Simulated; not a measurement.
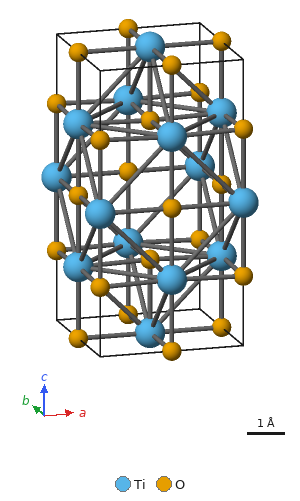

Normal modes of a crystal of Ti3O4, space group I4/mmm (No. 139), at the zone centre. A ball-and-stick model of the conventional cell (2 times the calculation's cell), seen slightly off an axis. Lengths and directions refer to the drawn axes.

Theory: DFT PBEsol, scalar-relativistic, plane waves, PAW. Settings: plane-wave cutoff 420 eV; k-point mesh 12 × 12 × 12; occupations fermi dirac; smearing width 0.15 eV; no spin polarisation.

The frequencies depend somewhat on the k-mesh and the smearing.

List the optical modes.

The calculation's cell holds 7 atoms, so there are 18 optical modes, in 12 levels. The optical modes span 2E_g + 3A₂u + 4E_u + B₁g + A₁g + B₂u. No level is unstable.

```
level  symmetry  frequency (cm⁻¹)         activity
    1       E_g               119     Raman-active
    2       A₂u               156  infrared-active
    3       E_u               200  infrared-active
    4       B₁g               280     Raman-active
    5       E_u               345  infrared-active
    6       A₁g               474     Raman-active
    7       A₂u               486  infrared-active
    8       E_u               502  infrared-active
    9       E_g               519     Raman-active
   10       E_u               527  infrared-active
   11       A₂u               530  infrared-active
   12       B₂u               534           silent
```

In this calculation the crystal has no gap, so free carriers would screen its infrared response.

The displacement patterns (one member of each degenerate set), 6 of the levels:

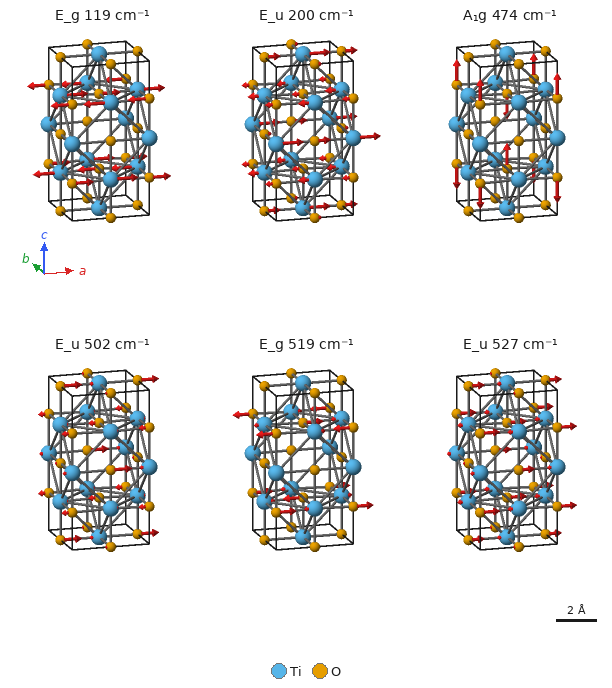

The PBEsol phonon run behind this took 19 min of wall time on 2 threads of AMD EPYC (Zen 3), with a peak memory of 2.6 GiB. Command: `dft run input.yaml --threads 2 --pin off --max-ram 6144MiB --backend cpu --events-out ev --progress --plain --runs-dir out`. The host was shared with other jobs. The program was a development build.
